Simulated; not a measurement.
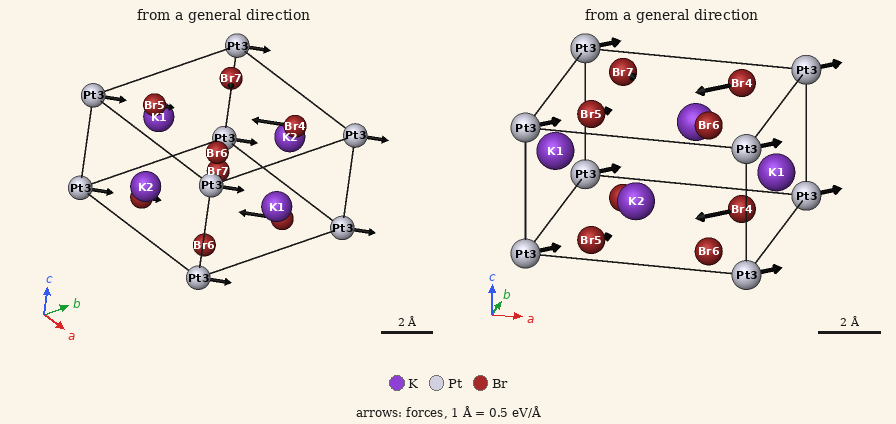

We look at a spheres-only model of the crystal from two general directions. Thin lines show the simulation cell, with boundary atoms drawn in all their periodic places. The arrows are the computed forces on the atoms.

System: K2PtBr4. Results below were computed with DFT PBE, scalar-relativistic, plane waves, PAW; the settings were wavefunction cutoff 420 eV, a 4×4×6 grid in reciprocal space, Gaussian smearing of 0.05 eV, no spin polarisation.

**Is the structure at rest?**

No. The atoms still feel forces of up to about 0.66 eV/Å, far above a usual threshold of 0.01 to 0.03 eV/Å.

**Name the atom under the greatest force.**

Br4, about 0.66 eV/Å.

The cell started as a structure listed in the Materials Project. The cell was then strained or its atoms displaced on purpose. It was run through an electronic-structure code as a DFT input.

Cost: the PBE single point behind this (7 atoms in its input) took 17 s of wall time on 2 threads (processor not recorded). Launch command: `dft run input.yaml --threads 2 --pin off --max-ram 2560MiB --backend cpu --events-out ev --progress --plain --runs-dir out`. The program was a development build.
